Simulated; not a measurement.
**Sn$_{2}$HO$_{2}$ (slab): density, localisation and related maps**

```
CELL_PARAMETERS angstrom
3.82016 0.00000 0.00000
0.00000 3.82016 0.00000
0.00000 0.00000 19.36304
ATOMIC_POSITIONS crystal
Sn 0.75000 0.25000 0.20658
O 0.25000 0.25000 0.26760
O 0.75000 0.75000 0.26760
Sn 0.25000 0.75000 0.32862
H 0.50000 0.00000 0.48355
```

A point of a scan over the structure, not its minimum; PAW files of the earlier set (soft_1); spin-polarised.

Level of theory: DFT PBE+D3(BJ), scalar-relativistic, plane waves, PAW.

Core electrons are frozen (PAW), and the valence fields are smoothed inside the atomic spheres.

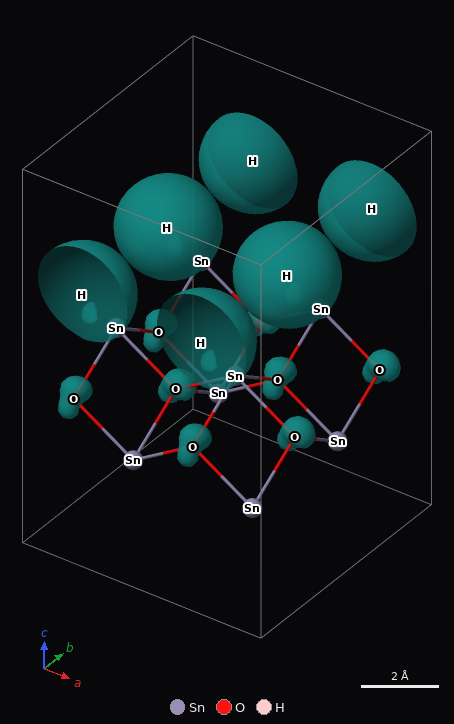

Figure 1. Isosurfaces of the spin density (up minus down) at +0.01 (teal) and −0.01 e/Å³ (pink), seen at an oblique angle. Sticks mark near contacts.

Which atoms carry the moments, and with what signs?

The largest spin moments sit on H: +0.9 μB in one cell of 5 atoms: a single local moment. The cell of the calculation (5 atoms) carries 1.0 μB of net spin moment. Only one sign reaches the isovalue.

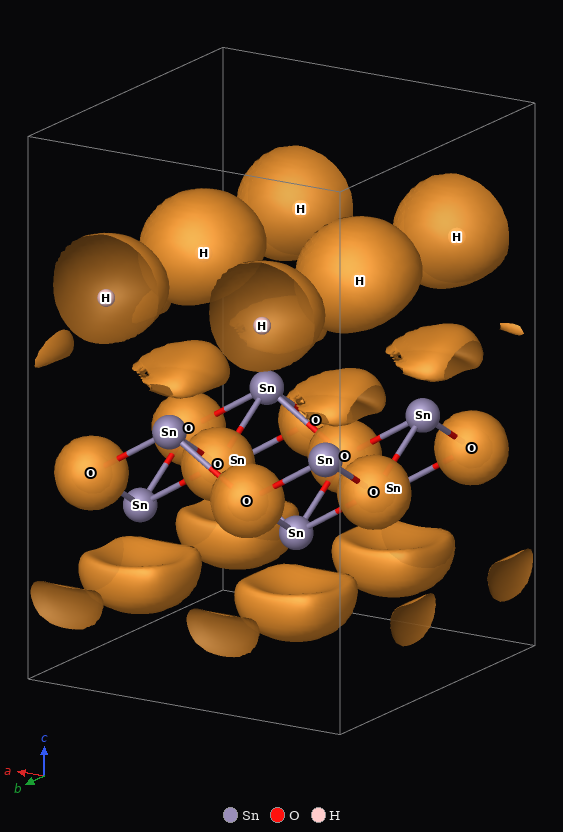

Figure 2. Isosurface of the electron localisation function at 0.75 (orange), seen at an oblique angle. Only the valence region is drawn (cores and ρ < 0.01 e/Å³ removed). Sticks mark near contacts.

Describe the localisation domains.

The ELF exceeds this value in one region around a hydrogen nucleus, two lobes on Sn, pointing away from the bonds (non-bonding electrons) and two regions wrapped around O (the valence shell of each), counted in one cell of 5 atoms. Counts are for one cell; the picture repeats the cell along the surface.


Sn–O (2.25 Å): the ELF peaks at about 0.85 in the valence shell of O, 0.6 Å from its nucleus, and is about 0.20 at the midpoint: no shared electron pair shows on this line. Sn–H (3.29 Å): the ELF climbs to about 1 towards the hydrogen.

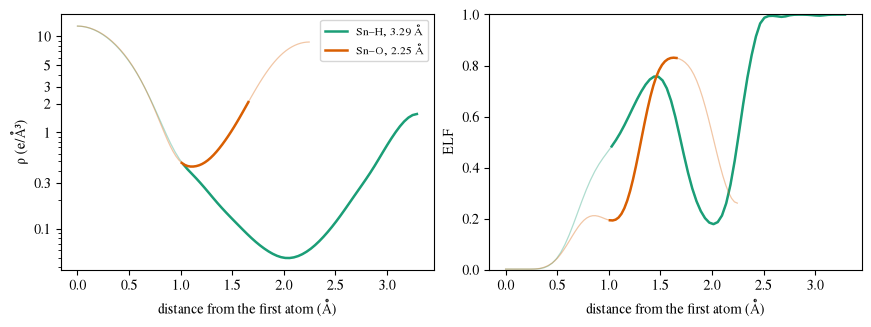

Figure 3. Valence charge density (pseudo) and electron localisation function along straight lines between neighbouring atoms. Thin, pale parts lie inside the atomic spheres.

Compare the contacts.

Sn–H (3.29 Å): ρ is about 0.09 e/Å³ halfway; the ELF climbs to about 1 towards the hydrogen.
Sn–O (2.25 Å): the density is about 0.44 e/Å³ at the midpoint; the ELF peaks at about 0.85 in the valence shell of O, 0.6 Å from its nucleus, and is about 0.20 at the midpoint: no localised pair shows between them.

Does the calculation give a band gap?

It is gapped, with a Kohn–Sham gap of 2.0 eV on the k-point mesh (the band edges may lie off the mesh, which would make the gap smaller).

Run time: the PBE+D3(BJ) single point behind this (5 atoms in its input) took 48 s on one thread of Arm Neoverse V1, with a peak memory of 0.5 GiB. Launch command: `dft run input.yaml --threads 1 --pin off --max-ram 3072MiB --backend cpu --events-out ev --progress --plain --runs-dir out`. The host was shared, and the program was a development build.
